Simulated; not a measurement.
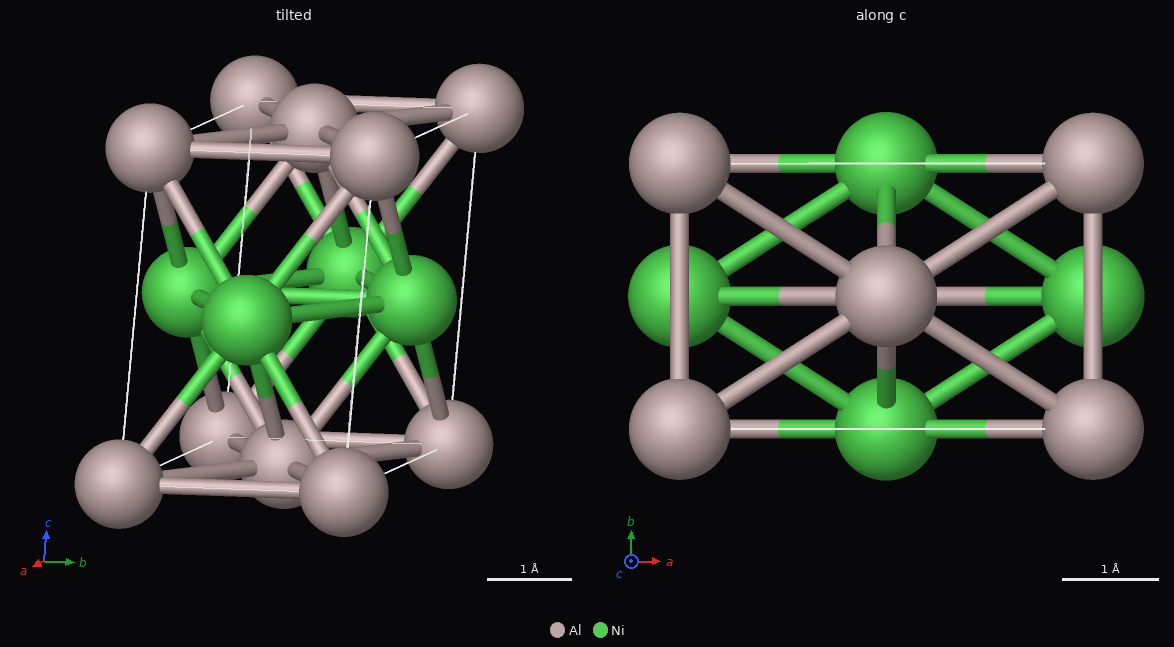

Crystal structure, ball-and-stick style, seen slightly off an axis and along the c axis. Atoms at the boundary of the conventional unit cell (the box) are drawn once for each face, edge or corner they touch.

Question: Find the formula by counting the atoms in the cell.

Answer: AlNi. The cell holds 2 Al, 2 Ni, counting shared atoms by their share.

Question: Identify the Bravais lattice.

Answer: Base-centred monoclinic.

Question: Which space group does it belong to?

Answer: C2/m (No. 12), with Al on 2a and Ni on 2d.

It goes back to a structure listed in the Materials Project. Earlier steps of the study may have refined or changed the cell and positions. The program was used for an electronic-structure calculation on it.

Run time: the PBE single point behind this (2 atoms in its input) needed 16 s of wall time on one thread (processor not recorded). The program was a development build.
